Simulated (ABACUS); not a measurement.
## Electronic-structure run, with input and output: Si

The run: band-structure run of Si (P6₃/mmc, 4 atoms in the cell). Method and program: Kohn-Sham DFT of a periodic cell, r2SCAN, SG15 ONCV 1.2 PBE, no spin polarisation (ABACUS 3.10.1).

The structure derives from a Materials Project entry. It belongs to a series of runs on one base structure; here: bands on the converged density.

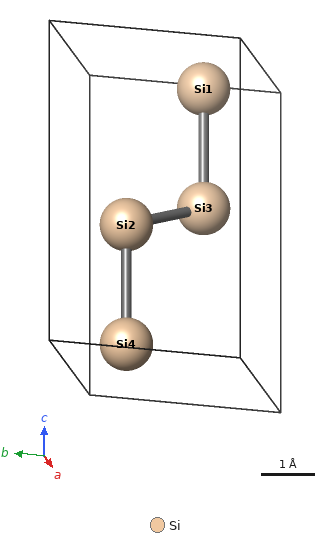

**Figure 1.** The structure (ball-and-stick view of the cell of the calculation, seen at an oblique angle; atoms are numbered from 1 in the order of the input). An atom can appear more than once, as a periodic image.

The input
```
INPUT_PARAMETERS
suffix              Si
calculation         nscf
basis_type          pw
pseudo_dir          ./
symmetry            -1
dft_functional      MGGA_X_R2SCAN+MGGA_C_R2SCAN
ecutwfc             69.0
pseudo_rcut         7
nspin               1
nbands              18
ks_solver           dav
smearing_method     fd
smearing_sigma      0.00367493
scf_thr             1e-08
scf_nmax            100
mixing_type         broyden
mixing_beta         0.7
mixing_tau          1
init_chg            file
pw_diag_thr         1e-07
out_band            1
kpar                4
```

File STRU
```
ATOMIC_SPECIES
Si 28.0850 Si_ONCV_PBE-1.2.upf

LATTICE_CONSTANT
1.8897261246

LATTICE_VECTORS
3.8313174605 0.0000000000 0.0000000000
-1.9156587302 3.3180182508 0.0000000000
0.0000000000 0.0000000000 6.3326220002

ATOMIC_POSITIONS
Direct

Si
0.0
4
0.6666666667 0.3333333333 0.9369905000 1 1 1
0.3333333333 0.6666666667 0.4369905000 1 1 1
0.6666666667 0.3333333333 0.5630095000 1 1 1
0.3333333333 0.6666666667 0.0630095000 1 1 1
```

File KPT
```
K_POINTS
12
Line
0.00000000 0.00000000 0.00000000 10 // G
0.50000000 0.00000000 0.00000000 10 // M
0.33333333 0.33333333 0.00000000 10 // K
0.00000000 0.00000000 0.00000000 10 // G
0.00000000 0.00000000 0.50000000 10 // A
0.50000000 0.00000000 0.50000000 10 // L
0.33333333 0.33333333 0.50000000 10 // H
0.00000000 0.00000000 0.50000000 1 // A
0.50000000 0.00000000 0.50000000 10 // L
0.50000000 0.00000000 0.00000000 1 // M
0.33333333 0.33333333 0.00000000 10 // K
0.33333333 0.33333333 0.50000000 1 // H
```

Run on 4 threads of Intel Xeon (Granite Rapids), 32 GiB of memory available, shared host.

Run as:
```bash
OMP_NUM_THREADS=1 mpirun -np 4 abacus > log
```

What the program printed
```
ABACUS v3.10.1

               Atomic-orbital Based Ab-initio Computation at UStc

 ------------------------------------------------------------------------------------

 READING GENERAL INFORMATION
                           global_out_dir = OUT.Si/
                           global_in_card = INPUT
                               pseudo_dir = ./
                              orbital_dir =
                                    DSIZE = 4
                                    GSIZE = 1

 READING UNITCELL INFORMATION
                                    ntype = 1
                  lattice constant (Bohr) = 1.88973
              lattice constant (Angstrom) = 1

 READING ATOM TYPE 1
                               atom label = Si
                      L=0, number of zeta = 1
                      L=1, number of zeta = 1
                      L=2, number of zeta = 1
             number of atom for this type = 4

                        TOTAL ATOM NUMBER = 4
DIRECT COORDINATES
    atom                   x                   y                   z     mag                  vx                  vy                  vz
taud_Si1            0.6666666667        0.3333333333        0.9369905000  0.0000        0.0000000000        0.0000000000        0.0000000000
taud_Si2            0.3333333333        0.6666666667        0.4369905000  0.0000        0.0000000000        0.0000000000        0.0000000000
taud_Si3            0.6666666667        0.3333333333        0.5630095000  0.0000        0.0000000000        0.0000000000        0.0000000000
taud_Si4            0.3333333333        0.6666666667        0.0630095000  0.0000        0.0000000000        0.0000000000        0.0000000000

                          Volume (Bohr^3) = 543.259
                             Volume (A^3) = 80.5026

 Lattice vectors: (Cartesian coordinate: in unit of a_0)
             +3.83132                  +0                  +0
             -1.91566            +3.31802                  +0
                   +0                  +0            +6.33262
 Reciprocal vectors: (Cartesian coordinate: in unit of 2 pi/a_0)
            +0.261007           +0.150692                  -0
                   -0           +0.301385                  -0
                   +0                  -0           +0.157912
 The esolver type has been set to : ksdft_pw

                PAO radial cut off (Bohr) = 7

 Read in pseudopotential file is Si_ONCV_PBE-1.2.upf
                     pseudopotential type = NC
          exchange-correlation functional = PBE
                 nonlocal core correction = 0
                        valence electrons = 4
                                     lmax = 1
                           number of zeta = 0
                     number of projectors = 4
                           L of projector = 0
                           L of projector = 0
                           L of projector = 1
                           L of projector = 1
 XC functional updated to : MGGA_X_R2SCAN+MGGA_C_R2SCAN
          exchange-correlation functional = MGGA_X_R2SCAN+MGGA_C_R2SCAN
     initial pseudo atomic orbital number = 0

 SETUP THE ELECTRONS NUMBER
            electron number of element Si = 4
      total electron number of element Si = 16
            AUTOSET number of electrons:  = 16
                           occupied bands = 8
                                   NBANDS = 18
                                   NLOCAL = 36

 SETUP THE PLANE WAVE BASIS
 energy cutoff for charge/potential (unit:Ry) = 276
            fft grid for charge/potential = [ 40, 40, 64 ]
                        fft grid division = [ 1, 1, 1 ]
        big fft grid for charge/potential = [ 40, 40, 64 ]
                                     nbxx = 102400
                                     nrxx = 102400

 SETUP PLANE WAVES FOR CHARGE/POTENTIAL
                    number of plane waves = 42021
                         number of sticks = 1003

 PARALLEL PW FOR CHARGE/POTENTIAL
     PROC   COLUMNS(POT)             PW
        1           1003          42021
 --------------- sum -------------------
        1           1003          42021
                            number of |g| = 1963
                                  max |g| = 24.941
                                  min |g| = 0

----------- Double Check Mixing Parameters Begin ------------
mixing_type: broyden
mixing_beta: 0.7
mixing_gg0: 1
mixing_gg0_min: 0.1
mixing_ndim: 8
----------- Double Check Mixing Parameters End ------------

 SETUP K-POINTS
                                    nspin = 1
                                   nkstot = 93
K-POINTS DIRECT COORDINATES
 KPOINTS    DIRECT_X    DIRECT_Y    DIRECT_Z  WEIGHT
       1  0.00000000  0.00000000  0.00000000  1.0000
       2  0.05000000  0.00000000  0.00000000  1.0000
       3  0.10000000  0.00000000  0.00000000  1.0000
       4  0.15000000  0.00000000  0.00000000  1.0000
       5  0.20000000  0.00000000  0.00000000  1.0000
       6  0.25000000  0.00000000  0.00000000  1.0000
       7  0.30000000  0.00000000  0.00000000  1.0000
       8  0.35000000  0.00000000  0.00000000  1.0000
       9  0.40000000  0.00000000  0.00000000  1.0000
      10  0.45000000  0.00000000  0.00000000  1.0000
      11  0.50000000  0.00000000  0.00000000  1.0000
      12  0.48333333  0.03333333  0.00000000  1.0000
      13  0.46666667  0.06666667  0.00000000  1.0000
      14  0.45000000  0.10000000  0.00000000  1.0000
      15  0.43333333  0.13333333  0.00000000  1.0000
      16  0.41666666  0.16666666  0.00000000  1.0000
      17  0.40000000  0.20000000  0.00000000  1.0000
      18  0.38333333  0.23333333  0.00000000  1.0000
      19  0.36666666  0.26666666  0.00000000  1.0000
      20  0.35000000  0.30000000  0.00000000  1.0000
      21  0.33333333  0.33333333  0.00000000  1.0000
      22  0.30000000  0.30000000  0.00000000  1.0000
      23  0.26666666  0.26666666  0.00000000  1.0000
      24  0.23333333  0.23333333  0.00000000  1.0000
      25  0.20000000  0.20000000  0.00000000  1.0000
      26  0.16666666  0.16666666  0.00000000  1.0000
      27  0.13333333  0.13333333  0.00000000  1.0000
      28  0.10000000  0.10000000  0.00000000  1.0000
      29  0.06666667  0.06666667  0.00000000  1.0000
      30  0.03333333  0.03333333  0.00000000  1.0000
[... 63 further k points ...]

           k-point number in this process = 24
       minimum distributed K point number = 23

[... K-POINTS CARTESIAN COORDINATES: 24 rows ...]

[... K-POINTS DIRECT COORDINATES: 24 rows ...]

 SETUP PLANE WAVES FOR WAVE FUNCTIONS
     energy cutoff for wavefunc (unit:Ry) = 69
              fft grid for wave functions = [ 40, 40, 64 ]
                    number of plane waves = 6447
                         number of sticks = 283

 PARALLEL PW FOR WAVE FUNCTIONS
     PROC   COLUMNS(POT)             PW
        1            283           6447
 --------------- sum -------------------
        1            283           6447

 SETUP NONLOCAL PSEUDOPOTENTIALS IN PLANE WAVE BASIS
 Si non-local projectors:
 projector 1 L=0
 projector 2 L=0
 projector 3 L=1
 projector 4 L=1
      TOTAL NUMBER OF NONLOCAL PROJECTORS = 32

 Init Non-Local PseudoPotential table :
 Init Non-Local-Pseudopotential done.

                                     npwx = 5289

 -------------------------------------------
 NONSELF-CONSISTENT
 -------------------------------------------
                                 init_chg = file
 try to read charge from file
 Read in the charge density: OUT.Si//Si-CHARGE-DENSITY.restart
 try to read kinetic energy density from file
 Read in the kinetic energy density: OUT.Si//Si-TAU-DENSITY.restart

 PW ALGORITHM --------------- ION=   1  ELEC=   1--------------------------------

 k(1/93) Iter steps (avg)=17 threshold=1e-07

 k(2/93) Iter steps (avg)=19 threshold=1e-07

 k(3/93) Iter steps (avg)=23 threshold=1e-07
 k(4/93) Iter steps (avg)=17 threshold=1e-07

 k(5/93) Iter steps (avg)=16 threshold=1e-07
 k(6/93) Iter steps (avg)=18 threshold=1e-07
 k(7/93) Iter steps (avg)=19 threshold=1e-07
 k(8/93) Iter steps (avg)=17 threshold=1e-07
 k(9/93) Iter steps (avg)=21 threshold=1e-07
 k(10/93) Iter steps (avg)=23 threshold=1e-07
 k(11/93) Iter steps (avg)=24 threshold=1e-07
 k(12/93) Iter steps (avg)=21 threshold=1e-07
 k(13/93) Iter steps (avg)=27 threshold=1e-07
 k(14/93) Iter steps (avg)=24 threshold=1e-07
 k(15/93) Iter steps (avg)=31 threshold=1e-07
 k(16/93) Iter steps (avg)=31 threshold=1e-07
 k(17/93) Iter steps (avg)=42 threshold=1e-07
 k(18/93) Iter steps (avg)=42 threshold=1e-07
 k(19/93) Iter steps (avg)=31 threshold=1e-07
 k(20/93) Iter steps (avg)=29 threshold=1e-07
 k(21/93) Iter steps (avg)=25 threshold=1e-07
 k(22/93) Iter steps (avg)=16 threshold=1e-07
 k(23/93) Iter steps (avg)=18 threshold=1e-07
 k(24/93) Iter steps (avg)=19 threshold=1e-07
[... levels at 24 k points of this process ...]

 Density error is 0.00000000000
                          Error Threshold = 1.00000000000e-07
----------------------------------------------------------
     Energy           Rydberg                 eV
----------------------------------------------------------
 E_KohnSham     -31.4169249188       -427.4491925342
 E_KS(sigma->0) -31.4169117576       -427.4490134672
 E_Harris       -31.4169249188       -427.4491925342
 E_band         1.0261656819         13.9617003659
 E_one_elec     9.4291640873         128.2903589647
 E_Hartree      2.2830974856         31.0631348942
 E_xc           -9.6390064973        -131.1454114229
 E_Ewald        -33.4901536721       -455.6569168363
 E_entropy(-TS) -0.0000263223        -0.0003581339
 E_descf        0.0000000000         0.0000000000
 E_exx          0.0000000000         0.0000000000
 E_Fermi        0.4904316091         6.6726643633
----------------------------------------------------------

 charge density convergence is achieved
 final etot is -427.44919253 eV
 EFERMI = 6.6726643633 eV

 STATE ENERGY(eV) AND OCCUPATIONS    NSPIN == 1
 1/24 kpoint (Cartesian) = 0.0000 0.0000 0.0000 (5275 pws)
       1       -6.51960      0.0215054
       2       -4.12706      0.0215054
       3       -1.22628      0.0215054
       4        4.77079      0.0215054
       5        4.77079      0.0215054
       6        6.02324      0.0215053
       7        6.39369      0.0214245
       8        6.39369      0.0214245
       9        7.57878    2.89829e-10
      10        8.52142    1.88130e-18
      11        8.52142    1.88130e-18
      12        8.88209    1.38582e-21
      13        10.1266    2.14667e-32
      14        10.8196    2.05409e-38
      15        10.8196    2.05409e-38
      16        12.6967    1.01975e-54
      17        12.6967    1.01975e-54
      18        14.0900    8.06463e-67

 2/24 kpoint (Cartesian) = 0.013050 0.0075346 0.0000 (5279 pws)
       1       -6.48892      0.0215054
       2       -4.09556      0.0215054
       3       -1.21022      0.0215054
       4        4.47516      0.0215054
       5        4.70230      0.0215054
       6        5.97635      0.0215054
       7        6.12911      0.0215050
       8        6.33178      0.0214819
       9        7.81879    2.38465e-12
      10        8.54452    1.18530e-18
      11        8.62337    2.44856e-19
      12        8.91170    7.66590e-22
      13        10.3194    4.54391e-34
      14        10.8447    1.24349e-38
      15        10.9427    1.75050e-39
      16        12.4842    7.14160e-53
      17        12.6380    3.29678e-54
      18        14.2832    1.69093e-68

 3/24 kpoint (Cartesian) = 0.026101 0.015069 0.0000 (5287 pws)
       1       -6.39714      0.0215054
       2       -4.00130      0.0215054
       3       -1.16541      0.0215054
       4        3.81925      0.0215054
       5        4.52142      0.0215054
       6        5.49411      0.0215054
       7        5.83729      0.0215054
       8        6.16622      0.0215045
       9        8.03047    3.45744e-14
      10        8.89392    1.09387e-21
      11        8.91001    7.92835e-22
      12        9.00000    1.31083e-22
      13        10.3776    1.41972e-34
      14        11.2915    1.63482e-42
      15        11.3016    1.33737e-42
      16        12.0179    8.02332e-49
      17        12.5136    3.97392e-53
      18        14.6735    6.89486e-72

 4/24 kpoint (Cartesian) = 0.039151 0.022604 0.0000 (5275 pws)
       1       -6.24514      0.0215054
       2       -3.84498      0.0215054
       3       -1.10372      0.0215054
       4        3.06729      0.0215054
       5        4.27876      0.0215054
       6        4.70400      0.0215054
       7        5.60720      0.0215054
       8        5.94046      0.0215054
       9        7.92843    2.66156e-13
      10        9.14608    7.05851e-24
      11        9.24605    9.55806e-25
      12        9.66571    2.16418e-28
      13        10.1678    9.42500e-33
      14        11.5310    1.36120e-44
      15        11.8213    4.09284e-47
      16        12.1538    5.29782e-50
      17        12.4327    2.00122e-52
      18        14.2270    5.20714e-68

 5/24 kpoint (Cartesian) = 0.052201 0.030138 0.0000 (5289 pws)
       1       -6.03459      0.0215054
       2       -3.62797      0.0215054
       3       -1.05166      0.0215054
       4        2.34544      0.0215054
       5        3.86793      0.0215054
       6        4.01894      0.0215054
       7        5.29450      0.0215054
       8        5.69533      0.0215054
       9        7.75343    8.81302e-12
      10        9.34845    1.23307e-25
      11        9.56885    1.50166e-27
      12        9.90101    1.95671e-30
      13        10.2957    7.30063e-34
      14        11.3339    7.00560e-43
      15        12.4886    6.54873e-53
      16        12.5142    3.92006e-53
      17        13.1273    1.85506e-58
      18        13.8797    5.40461e-65

 6/24 kpoint (Cartesian) = 0.065252 0.037673 0.0000 (5279 pws)
       1       -5.76840      0.0215054
       2       -3.35268      0.0215054
       3       -1.06182      0.0215054
       4        1.74420      0.0215054
       5        3.03529      0.0215054
       6        3.77150      0.0215054
       7        4.91783      0.0215054
       8        5.45954      0.0215054
       9        7.56321    3.95720e-10
      10        9.60447    7.36537e-28
      11        9.63446    4.04304e-28
      12        9.76798    2.79891e-29
      13        10.2555    1.63221e-33
      14        11.9224    5.41997e-48
      15        12.8513    4.63439e-56
      16        13.2599    1.30773e-59
      17        13.6583    4.53406e-63
      18        14.1424    2.82775e-67

[... levels at 18 further k points ...]

 --------------------------------------------
 !FINAL_ETOT_IS -427.4491925341725 eV
 --------------------------------------------

 Output bands in file: OUT.Si/BANDS_1.dat
```

Standard output
```
ABACUS v3.10.1

               Atomic-orbital Based Ab-initio Computation at UStc

 dft_functional readin is: MGGA_X_R2SCAN+MGGA_C_R2SCAN
 dft_functional in pseudopot file is: PBE
 Please make sure this is what you need
 UNIFORM GRID DIM        : 40 * 40 * 64
 UNIFORM GRID DIM(BIG)   : 40 * 40 * 64
func,idMGGA_X_R2SCAN 497
func,idMGGA_C_R2SCAN 498
 ---------------------------------------------------------
 ---------------------------------------------------------
 SPIN    KPOINTS         PROCESSORS  THREADS
 1       93              4           4
 ---------------------------------------------------------
 Use plane wave basis
 ---------------------------------------------------------
 ELEMENT NATOM       XC
 Si      4
 ---------------------------------------------------------
 Initial plane wave basis and FFT box
 ---------------------------------------------------------
 -------------------------------------------
 NONSELF-CONSISTENT :
 -------------------------------------------
 START CHARGE      : file
 ITER       ETOT/eV          EDIFF/eV         DRHO         DKIN     TIME/s
 DA1     -4.27449193e+02   0.00000000e+00   0.0000e+00   0.0000e+00  56.19
```

Results in brief

```csv
quantity,value
outcome,converged
space group (tolerance 0.01 Å),P6₃/mmc (194)
electrons treated,16
gap on the band path,0.54 eV
wall time,57 s (CPU time 3.8 min)
peak memory,0.52 GiB
```
